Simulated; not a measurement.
A series of calculations on Mg2C3

Part 1: Relaxation

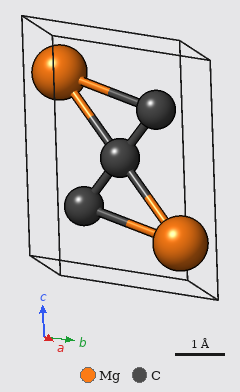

A crystal of Mg2C3 (set up in C2/m) (coarse preliminary run), before the relaxation. The picture is a ball-and-stick view of the cell of the calculation, seen slightly off an axis.

All numbers below come from DFT r2SCAN, scalar-relativistic, plane waves, PAW.

Input
```yaml
crystal:
  lattice:
    - [2.4155, -2.35, 0.0]
    - [2.4155, 2.35, 0.0]
    - [-1.22707, 0.0, 4.83328]
  atoms:
    - { symbol: Mg, position: [0.8087, 0.8087, 0.2011] }
    - { symbol: Mg, position: [0.1913, 0.1913, 0.7989] }
    - { symbol: C, position: [0.2989, 0.2989, 0.2615] }
    - { symbol: C, position: [0.7011, 0.7011, 0.7385] }
    - { symbol: C, position: [0.5, 0.5, 0.5] }
basis:
  ecutwfc: 500
kpoints:
  mp_grid: { grid: [6, 6, 4] }
hamiltonian:
  xc: r2scan
scf:
  occupations: { method: gaussian, width: 0.1 }
output:
  forces: true
  stress: true
  eigenvalues: true
relax:
  adjacent_minimum: "off"
  f_tol: 0.05
  max_steps: 80
  cell: { stress_tol: 0.5 }
```

Run as
```bash
dft run input.yaml --threads 1 --pin off --max-ram 2560MiB --backend cpu --events-out ev --progress --plain --runs-dir out
```

### Where does the relaxation end?

The energy falls by 16.1 meV per cell of the calculation in 3 accepted moves (4 points after the start). The largest force component goes from 0.7 to 0.037 eV/Å. The pressure goes from −2.92 to 0.14 GPa. At 1 point the geometry stayed and the basis and grid were re-selected for the new cell (energy shift of 0.2 meV per cell of the calculation at most each time). The largest moves relative to the cell, 0.016 Å, are those of C3 and C4. C4 goes along [−3 −3 −1]. Largest moves by element: C 0.016 Å, Mg 0.008 Å. The volume changes by −1.3 %, with a = b 3.370 → 3.348 Å (−0.7 %), c 4.987 → 4.985 Å (0.0 %), γ 88.4° → 88.7°. Near-neighbour distances that change, for instance: Mg1–C3 2.554 → 2.522 Å, C3–C5 1.338 → 1.322 Å, Mg1–C3 (another image) 2.371 → 2.362 Å, Mg1–C5 2.814 → 2.808 Å. The space group stays C2/m (No. 12). The run took 31 s on 1 thread of Arm Neoverse V2, on a shared host, peak memory 0.46 GiB.

The end point in the same view:

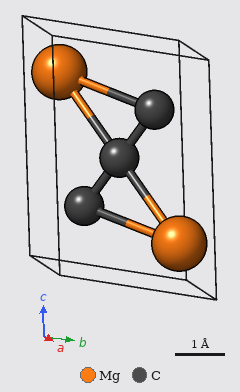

Part 2: Relaxation

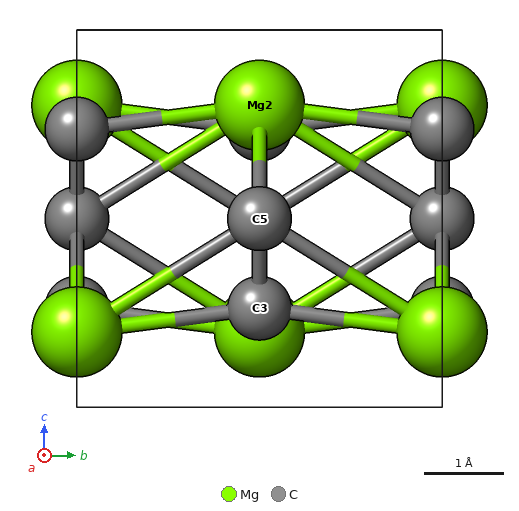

Starting structure of solid Mg$_{2}$C$_{3}$ (set up in C2/m). A ball-and-stick model of the conventional cell (2 times the calculation's cell), seen along the a axis. Lengths and directions refer to the drawn axes.

Theory: DFT r2SCAN, scalar-relativistic, plane waves, PAW.

Input file:
```yaml
crystal:
  lattice:
    - [2.394620273, -2.3394301392, -0.0014093261]
    - [2.394620273, 2.3394301392, -0.0014093261]
    - [-1.2192831158, 0.0, 4.8336831727]
  atoms:
    - { symbol: Mg, position: [0.8088325532, 0.8088325532, 0.1995457] }
    - { symbol: Mg, position: [0.1911674468, 0.1911674468, 0.8004543] }
    - { symbol: C, position: [0.3022544289, 0.3022544289, 0.2625601109] }
    - { symbol: C, position: [0.6977455711, 0.6977455711, 0.7374398891] }
    - { symbol: C, position: [0.5, 0.5, 0.5] }
basis:
  ecutwfc: 500
kpoints:
  mp_grid: { grid: [8, 8, 6] }
hamiltonian:
  xc: r2scan
scf:
  occupations: { method: gaussian, width: 0.02 }
output:
  forces: true
  stress: true
  eigenvalues: true
  write_density: true
  write_potential: true
  elf: true
  volumetric_format: npy
relax:
  adjacent_minimum: "off"
  f_tol: 0.005
  max_steps: 80
  cell: { stress_tol: 0.05 }
```

Launched with:
```bash
dft run input.yaml --threads 1 --pin off --max-ram 2560MiB --backend cpu --events-out ev --progress --plain --runs-dir out
```

Q: Predict the outcome.

A: The energy falls by 0.1 meV per atom in 4 accepted moves (5 points after the start). The largest force component goes from 0.032 to 0.0024 eV/Å. The pressure goes from 0.14 to −0.02 GPa. At 1 point the geometry stayed and the basis and grid were re-selected for the new cell (energy shift of less than 0.05 meV per atom at most each time). The largest moves relative to the cell, 0.012 Å, are those of C3 and C4. C4 goes along [−2 0 1]. Largest moves by element: C 0.012 Å, Mg 0.006 Å. The volume changes by +0.1 %, with a 4.789 → 4.774 Å (−0.3 %), b unchanged at 4.679 Å, c 4.985 → 5.011 Å (+0.5 %), β 104.2° → 104.3°. Among the contacts that change: Mg1–C3 2.522 → 2.503 Å, Mg1–C5 2.349 → 2.355 Å, Mg1–C5 (another image) 2.808 → 2.813 Å. The space group stays C2/m (No. 12).

Step by step:

```
step  E − E(0), meV/atom  largest force component, eV/Å  pressure, GPa  volume, Å³/atom                      note
   0                0.00                         0.0318           0.14           10.830                          
   1               -0.03                         0.0140           0.04           10.837                          
   2               -0.08                         0.0663           0.00           10.831                          
   3               -0.08                         0.0088          -0.22           10.864                          
   4               -0.10                         0.0029          -0.02           10.845                          
   5               -0.10                         0.0024          -0.02           10.845  same geometry, new basis
```

Part 3: Scan

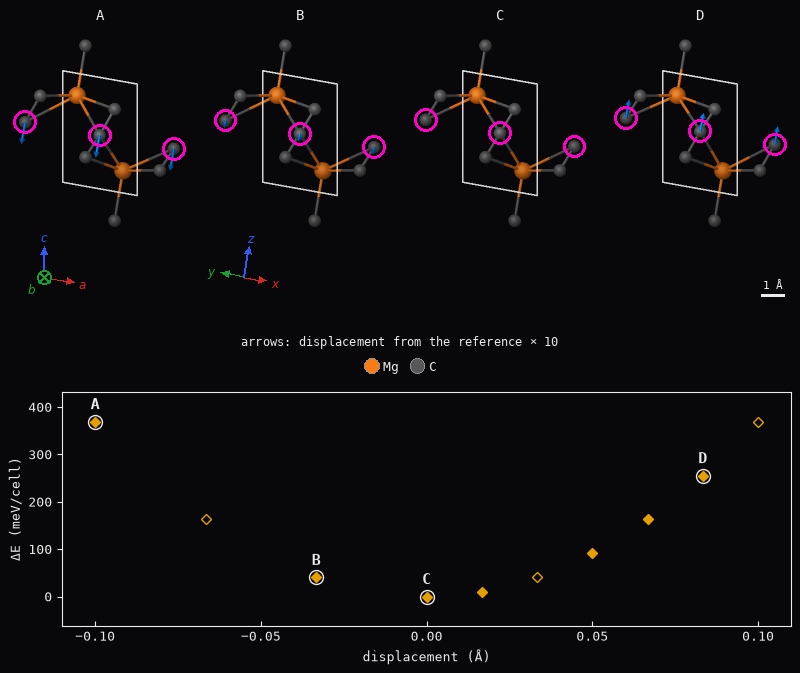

A crystal of Mg$_{2}$C$_{3}$ (C2/m): a C atom (one in each cell of 5 atoms) is moved along Cartesian [0 0 1], all else fixed. The lettered frames are marked on the plot. Hollow markers are points alike by symmetry, not computed again. The picture is a ball-and-stick view of the cell of the calculation, seen along the b axis. The ringed atoms are those of the scanned coordinate. Blue arrows: displacements from the reference.

Method: DFT r2SCAN, scalar-relativistic, plane waves, PAW. (plane-wave cutoff 500 eV; k-point mesh 8 × 8 × 6; occupations gaussian; smearing width 0.05 eV; no spin polarisation). Energies (free energies at the smearing named) are counted from the relaxed crystal.

### What does the scan show?

Of the computed points the lowest is at the displacement 0.00 Å, 0 meV/cell. A fit over the points gives a curvature at zero of about 73 eV/Å². The well is symmetric. At the highest point the shortest interatomic distance is 1.24 Å, against 1.32 Å in the reference. The distortion takes the space group from C2/m to Cm.

The computed points:

| displacement (Å) | ΔE (meV/cell) |
| --- | --- |
| −0.1000 | 370 |
| −0.0667 | 163 |
| −0.0333 | 40 |
| 0.0000 | 0 |
| 0.0167 | 10 |
| 0.0333 | 40 |
| 0.0500 | 91 |
| 0.0667 | 163 |
| 0.0833 | 255 |
| 0.1000 | 370 |

Points that are alike by symmetry were computed once.

Part 4: Scan

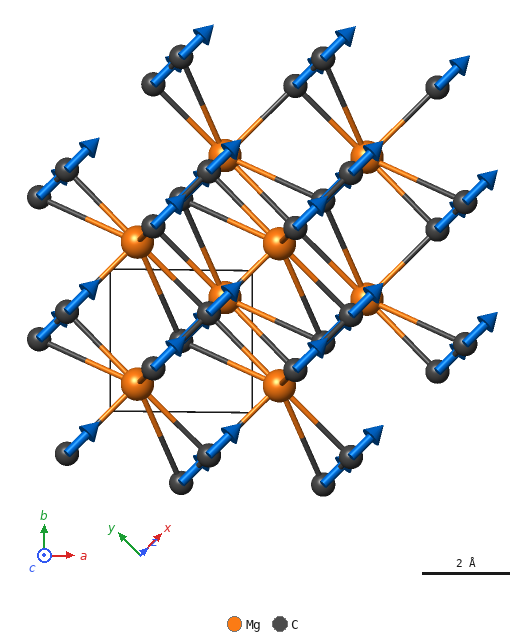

A scan of a crystal of Mg2C3 (C2/m): the whole C sublattice is shifted rigidly, along Cartesian [1 0 0], all else fixed. The picture shows the reference cell. The blue arrows give the direction of positive displacement. Style: ball-and-stick. Shown: the cell of the calculation, repeated 2 × 2 × 2 with one cell outlined, along the c axis.

Theory: DFT r2SCAN, scalar-relativistic, plane waves, PAW. Settings: plane-wave cutoff 500 eV; k-point mesh 8 × 8 × 6; occupations gaussian; smearing width 0.05 eV; no spin polarisation. Energies (free energies at the smearing named) are counted from the relaxed crystal.

The input:
```yaml
crystal:
  lattice:
    - [2.387022379, -2.3394118729, -0.0063441741]
    - [2.387022379, 2.3394118729, -0.0063441741]
    - [-1.2253611782, 0.0, 4.8584158892]
  atoms:
    - { symbol: Mg, position: [0.8082382625, 0.8082382625, 0.1984312469] }
    - { symbol: Mg, position: [0.1917617375, 0.1917617375, 0.8015687531] }
    - { symbol: C, position: [0.3041690745, 0.3041690745, 0.2614645499] }
    - { symbol: C, position: [0.6958309255, 0.6958309255, 0.7385354501] }
    - { symbol: C, position: [0.5, 0.5, 0.5] }
basis:
  ecutwfc: 500
kpoints:
  mp_grid: { grid: [8, 8, 6] }
hamiltonian:
  xc: r2scan
scf:
  occupations: { method: gaussian, width: 0.05 }
output:
  forces: true
  stress: true
  eigenvalues: true
  write_density: true
  write_potential: true
  elf: true
  volumetric_format: npy
```

Command:
```bash
dft run input.yaml --threads 1 --pin off --max-ram 2560MiB --backend cpu --events-out ev --progress --plain --runs-dir out
```

Question: Give the energy at each point (the displacement: −0.1000, −0.0750, −0.0500, −0.0250, 0.0000, 0.0250, 0.0500, 0.0625, 0.0750, 0.0875, 0.1000 Å).

Answer:
```tsv
displacement (Å)	ΔE (meV/cell)
−0.1000	39.7
−0.0750	22.1
−0.0500	9.8
−0.0250	2.4
0.0000	0.0
0.0250	2.4
0.0500	9.8
0.0625	15.3
0.0750	22.1
0.0875	30.2
0.1000	39.7
```

Points that are alike by symmetry were computed once.

Of the computed points the lowest is at the displacement 0.00 Å, 0.0 meV/cell. At the ends of the scan the energy is 39.7 meV/cell (−0.10 Å) and 39.7 meV/cell (0.10 Å). A fit over the points gives a curvature at zero of about 7.8 eV/Å² per cell. The well is symmetric. The distortion takes the space group from C2/m to Cm.
